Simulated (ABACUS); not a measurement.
Li: band-structure run

- system: Li (1 atom in the cell)
- method: Kohn-Sham DFT of a periodic cell, PW91, SG15 ONCV 1.2 PBE, no spin polarisation (ABACUS 3.10.1)

The structure derives from an entry of the Crystallography Open Database. It belongs to a series of runs on one base structure; here: bands on the converged density.

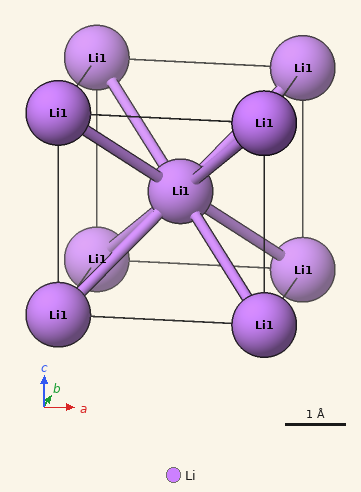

Fig. 1: The structure as given in the input (ball-and-stick view of the cell 2 times as large as that of the calculation, set on its symmetry axes, seen slightly off an axis; atoms are numbered from 1 in the order of the input).

Results in brief

- outcome: converged
- space group (tolerance 0.01 Å): Im-3m (229)
- electrons treated: 3
- Fermi energy of the self-consistent step: 0.758 eV
- hardware: 4 threads of Intel Xeon (Sapphire Rapids), 16 GiB of memory available, shared host
- wall time: 1.2 s (CPU time 4.5 s)
- peak memory: 0.36 GiB

Input
```
INPUT_PARAMETERS
suffix              Li
calculation         nscf
basis_type          pw
pseudo_dir          ./
symmetry            -1
dft_functional      GGA_X_PW91+GGA_C_PW91
ecutwfc             74.0
pseudo_rcut         10
nspin               1
nbands              12
ks_solver           dav
smearing_method     fd
smearing_sigma      0.00367493
scf_thr             1e-08
scf_nmax            100
mixing_type         broyden
mixing_beta         0.7
init_chg            file
pw_diag_thr         1e-07
out_band            1
kpar                4
```

File STRU
```
ATOMIC_SPECIES
Li 6.9400 Li_ONCV_PBE-1.2.upf

LATTICE_CONSTANT
1.8897261246

LATTICE_VECTORS
-1.7546500000 1.7546500000 1.7546500000
1.7546500000 -1.7546500000 1.7546500000
1.7546500000 1.7546500000 -1.7546500000

ATOMIC_POSITIONS
Direct

Li
0.0
1
0.0000000000 0.0000000000 0.0000000000 1 1 1
```

File KPT
```
K_POINTS
8
Line
0.00000000 0.00000000 0.00000000 10 // G
0.50000000 -0.50000000 0.50000000 10 // H
0.00000000 0.00000000 0.50000000 10 // N
0.00000000 0.00000000 0.00000000 10 // G
0.25000000 0.25000000 0.25000000 10 // P
0.50000000 -0.50000000 0.50000000 1 // H
0.25000000 0.25000000 0.25000000 10 // P
0.00000000 0.00000000 0.50000000 1 // N
```

Launched with:
```bash
OMP_NUM_THREADS=1 mpirun -np 4 abacus > log
```

The program's output
```
ABACUS v3.10.1

               Atomic-orbital Based Ab-initio Computation at UStc

 ------------------------------------------------------------------------------------

 READING GENERAL INFORMATION
                           global_out_dir = OUT.Li/
                           global_in_card = INPUT
                               pseudo_dir = ./
                              orbital_dir =
                                    DSIZE = 4
                                    GSIZE = 1

 READING UNITCELL INFORMATION
                                    ntype = 1
                  lattice constant (Bohr) = 1.88973
              lattice constant (Angstrom) = 1

 READING ATOM TYPE 1
                               atom label = Li
                      L=0, number of zeta = 1
                      L=1, number of zeta = 1
                      L=2, number of zeta = 1
             number of atom for this type = 1

                        TOTAL ATOM NUMBER = 1
DIRECT COORDINATES
    atom                   x                   y                   z     mag                  vx                  vy                  vz
taud_Li1            0.0000000000        0.0000000000        0.0000000000  0.0000        0.0000000000        0.0000000000        0.0000000000

                          Volume (Bohr^3) = 145.824
                             Volume (A^3) = 21.6088

 Lattice vectors: (Cartesian coordinate: in unit of a_0)
             -1.75465            +1.75465            +1.75465
             +1.75465            -1.75465            +1.75465
             +1.75465            +1.75465            -1.75465
 Reciprocal vectors: (Cartesian coordinate: in unit of 2 pi/a_0)
                   +0           +0.284957           +0.284957
            +0.284957                  +0           +0.284957
            +0.284957           +0.284957                  +0
 The esolver type has been set to : ksdft_pw

                PAO radial cut off (Bohr) = 10

 Read in pseudopotential file is Li_ONCV_PBE-1.2.upf
                     pseudopotential type = NC
          exchange-correlation functional = PBE
                 nonlocal core correction = 0
                        valence electrons = 3
                                     lmax = 1
                           number of zeta = 0
                     number of projectors = 4
                           L of projector = 0
                           L of projector = 0
                           L of projector = 1
                           L of projector = 1
 XC functional updated to : GGA_X_PW91+GGA_C_PW91
          exchange-correlation functional = GGA_X_PW91+GGA_C_PW91
     initial pseudo atomic orbital number = 0

 SETUP THE ELECTRONS NUMBER
            electron number of element Li = 3
      total electron number of element Li = 3
            AUTOSET number of electrons:  = 3
                           occupied bands = 2
                                   NBANDS = 12
                                   NLOCAL = 9

%%%%%%%%%%%%%%%%%%%%%%%%%%%%%%%%%%%%%%%%%%%%%%%%%%%%%%%%%%%%%%%%%%%%%%%%%%%%%%%%%%%%%%%%%%%%%%%%%%%%%%%%%%
 Warning: the number of valence electrons in pseudopotential > 1 for Li: [He] 2s1
 Pseudopotentials with additional electrons can yield (more) accurate outcomes, but may be less efficient.
 If you're confident that your chosen pseudopotential is appropriate, you can safely ignore this warning.
%%%%%%%%%%%%%%%%%%%%%%%%%%%%%%%%%%%%%%%%%%%%%%%%%%%%%%%%%%%%%%%%%%%%%%%%%%%%%%%%%%%%%%%%%%%%%%%%%%%%%%%%%%

 SETUP THE PLANE WAVE BASIS
 energy cutoff for charge/potential (unit:Ry) = 296
            fft grid for charge/potential = [ 32, 32, 32 ]
                        fft grid division = [ 1, 1, 1 ]
        big fft grid for charge/potential = [ 32, 32, 32 ]
                                     nbxx = 32768
                                     nrxx = 32768

 SETUP PLANE WAVES FOR CHARGE/POTENTIAL
                    number of plane waves = 12527
                         number of sticks = 731

 PARALLEL PW FOR CHARGE/POTENTIAL
     PROC   COLUMNS(POT)             PW
        1            731          12527
 --------------- sum -------------------
        1            731          12527
                            number of |g| = 153
                                  max |g| = 26.6338
                                  min |g| = 0

----------- Double Check Mixing Parameters Begin ------------
mixing_type: broyden
mixing_beta: 0.7
mixing_gg0: 1
mixing_gg0_min: 0.1
mixing_ndim: 8
----------- Double Check Mixing Parameters End ------------

 SETUP K-POINTS
                                    nspin = 1
                                   nkstot = 62
K-POINTS DIRECT COORDINATES
 KPOINTS    DIRECT_X    DIRECT_Y    DIRECT_Z  WEIGHT
       1  0.00000000  0.00000000  0.00000000  1.0000
       2  0.05000000 -0.05000000  0.05000000  1.0000
       3  0.10000000 -0.10000000  0.10000000  1.0000
       4  0.15000000 -0.15000000  0.15000000  1.0000
       5  0.20000000 -0.20000000  0.20000000  1.0000
       6  0.25000000 -0.25000000  0.25000000  1.0000
       7  0.30000000 -0.30000000  0.30000000  1.0000
       8  0.35000000 -0.35000000  0.35000000  1.0000
       9  0.40000000 -0.40000000  0.40000000  1.0000
      10  0.45000000 -0.45000000  0.45000000  1.0000
      11  0.50000000 -0.50000000  0.50000000  1.0000
      12  0.45000000 -0.45000000  0.50000000  1.0000
      13  0.40000000 -0.40000000  0.50000000  1.0000
      14  0.35000000 -0.35000000  0.50000000  1.0000
      15  0.30000000 -0.30000000  0.50000000  1.0000
      16  0.25000000 -0.25000000  0.50000000  1.0000
      17  0.20000000 -0.20000000  0.50000000  1.0000
      18  0.15000000 -0.15000000  0.50000000  1.0000
      19  0.10000000 -0.10000000  0.50000000  1.0000
      20  0.05000000 -0.05000000  0.50000000  1.0000
      21  0.00000000  0.00000000  0.50000000  1.0000
      22  0.00000000  0.00000000  0.45000000  1.0000
      23  0.00000000  0.00000000  0.40000000  1.0000
      24  0.00000000  0.00000000  0.35000000  1.0000
      25  0.00000000  0.00000000  0.30000000  1.0000
      26  0.00000000  0.00000000  0.25000000  1.0000
      27  0.00000000  0.00000000  0.20000000  1.0000
      28  0.00000000  0.00000000  0.15000000  1.0000
      29  0.00000000  0.00000000  0.10000000  1.0000
      30  0.00000000  0.00000000  0.05000000  1.0000
[... 32 further k points ...]

           k-point number in this process = 16
       minimum distributed K point number = 15

[... K-POINTS CARTESIAN COORDINATES: 16 rows ...]

[... K-POINTS DIRECT COORDINATES: 16 rows ...]

 SETUP PLANE WAVES FOR WAVE FUNCTIONS
     energy cutoff for wavefunc (unit:Ry) = 74
              fft grid for wave functions = [ 32, 32, 32 ]
                    number of plane waves = 2123
                         number of sticks = 221

 PARALLEL PW FOR WAVE FUNCTIONS
     PROC   COLUMNS(POT)             PW
        1            221           2123
 --------------- sum -------------------
        1            221           2123

 SETUP NONLOCAL PSEUDOPOTENTIALS IN PLANE WAVE BASIS
 Li non-local projectors:
 projector 1 L=0
 projector 2 L=0
 projector 3 L=1
 projector 4 L=1
      TOTAL NUMBER OF NONLOCAL PROJECTORS = 8

 Init Non-Local PseudoPotential table :
 Init Non-Local-Pseudopotential done.

                                     npwx = 1589

 -------------------------------------------
 NONSELF-CONSISTENT
 -------------------------------------------
                                 init_chg = file
 try to read charge from file
 Read in the charge density: OUT.Li//Li-CHARGE-DENSITY.restart

 PW ALGORITHM --------------- ION=   1  ELEC=   1--------------------------------
 k(1/62) Iter steps (avg)=13 threshold=1e-07
 k(2/62) Iter steps (avg)=13 threshold=1e-07
 k(3/62) Iter steps (avg)=13 threshold=1e-07
 k(4/62) Iter steps (avg)=14 threshold=1e-07
 k(5/62) Iter steps (avg)=14 threshold=1e-07
 k(6/62) Iter steps (avg)=22 threshold=1e-07
 k(7/62) Iter steps (avg)=15 threshold=1e-07
 k(8/62) Iter steps (avg)=16 threshold=1e-07
 k(9/62) Iter steps (avg)=16 threshold=1e-07
 k(10/62) Iter steps (avg)=14 threshold=1e-07
 k(11/62) Iter steps (avg)=15 threshold=1e-07
 k(12/62) Iter steps (avg)=22 threshold=1e-07
 k(13/62) Iter steps (avg)=13 threshold=1e-07
 k(14/62) Iter steps (avg)=13 threshold=1e-07
 k(15/62) Iter steps (avg)=13 threshold=1e-07
 k(16/62) Iter steps (avg)=17 threshold=1e-07
[... levels at 16 k points of this process ...]

 Density error is 0.00000000000
                          Error Threshold = 1.00000000000e-07
----------------------------------------------------------
     Energy           Rydberg                 eV
----------------------------------------------------------
 E_KohnSham     -14.2833526776       -194.3349829594
 E_KS(sigma->0) -14.2832838224       -194.3340461360
 E_Harris       -14.2833526776       -194.3349829594
 E_band         -6.8155414172        -92.7301982283
 E_one_elec     -9.5440658423        -129.8536775423
 E_Hartree      3.4585444513         47.0559113242
 E_xc           -3.2587614074        -44.3377235632
 E_Ewald        -4.9389321688        -67.1976195312
 E_entropy(-TS) -0.0001377105        -0.0018736469
 E_descf        0.0000000000         0.0000000000
 E_exx          0.0000000000         0.0000000000
 E_Fermi        0.1046615701         1.4239937156
----------------------------------------------------------

 charge density convergence is achieved
 final etot is -194.33498296 eV
 EFERMI = 1.4239937156 eV

 STATE ENERGY(eV) AND OCCUPATIONS    NSPIN == 1
 1/16 kpoint (Cartesian) = 0.0000 0.0000 0.0000 (1553 pws)
       1       -45.9617      0.0322581
       2       -2.71031      0.0322581
       3        14.7461        0.00000
       4        14.7461        0.00000
       5        14.7461        0.00000
       6        19.3805        0.00000
       7        19.3805        0.00000
       8        19.3805        0.00000
       9        20.3169        0.00000
      10        20.3169        0.00000
      11        20.6438        0.00000
      12        20.6438        0.00000

 2/16 kpoint (Cartesian) = 0.0000 0.028496 0.0000 (1545 pws)
       1       -45.9609      0.0322581
       2       -2.61755      0.0322581
       3        14.2540        0.00000
       4        14.2540        0.00000
       5        14.5247        0.00000
       6        18.1570        0.00000
       7        18.7615        0.00000
       8        18.7615        0.00000
       9        19.5024        0.00000
      10        20.7762        0.00000
      11        22.1145        0.00000
      12        22.1145        0.00000

 3/16 kpoint (Cartesian) = 0.0000 0.056991 0.0000 (1537 pws)
       1       -45.9589      0.0322581
       2       -2.33844      0.0322581
       3        13.0352        0.00000
       4        13.0352        0.00000
       5        14.0364        0.00000
       6        16.0856        0.00000
       7        18.6001        0.00000
       8        18.6001        0.00000
       9        19.8680        0.00000
      10        21.9559        0.00000
      11        24.5721        0.00000
      12        24.5721        0.00000

 4/16 kpoint (Cartesian) = 0.0000 0.085487 0.0000 (1557 pws)
       1       -45.9558      0.0322581
       2       -1.87060      0.0322581
       3        11.5896        0.00000
       4        11.5896        0.00000
       5        13.5301        0.00000
       6        14.2561        0.00000
       7        18.9846        0.00000
       8        18.9846        0.00000
       9        20.4772        0.00000
      10        23.5041        0.00000
      11        27.0157        0.00000
      12        27.4253        0.00000

 5/16 kpoint (Cartesian) = 0.0000 0.11398 0.0000 (1569 pws)
       1       -45.9520      0.0322581
       2       -1.21040      0.0322581
       3        10.1997    1.92381e-78
       4        10.1997    1.92381e-78
       5        12.6702        0.00000
       6        13.1254        0.00000
       7        19.7252        0.00000
       8        19.7252        0.00000
       9        21.3300        0.00000
      10        23.7170        0.00000
      11        25.7005        0.00000
      12        30.5736        0.00000

 6/16 kpoint (Cartesian) = 0.0000 0.14248 0.0000 (1589 pws)
       1       -45.9480      0.0322581
       2      -0.353597      0.0322581
       3        8.97038    9.15211e-68
       4        8.97038    9.15211e-68
       5        11.3280    3.04416e-88
       6        12.8476        0.00000
       7        20.7484        0.00000
       8        20.7484        0.00000
       9        20.8609        0.00000
      10        22.4262        0.00000
      11        27.1582        0.00000
      12        33.7767        0.00000

[... levels at 10 further k points ...]

 --------------------------------------------
 !FINAL_ETOT_IS -194.3349829594286 eV
 --------------------------------------------

 Output bands in file: OUT.Li/BANDS_1.dat
```
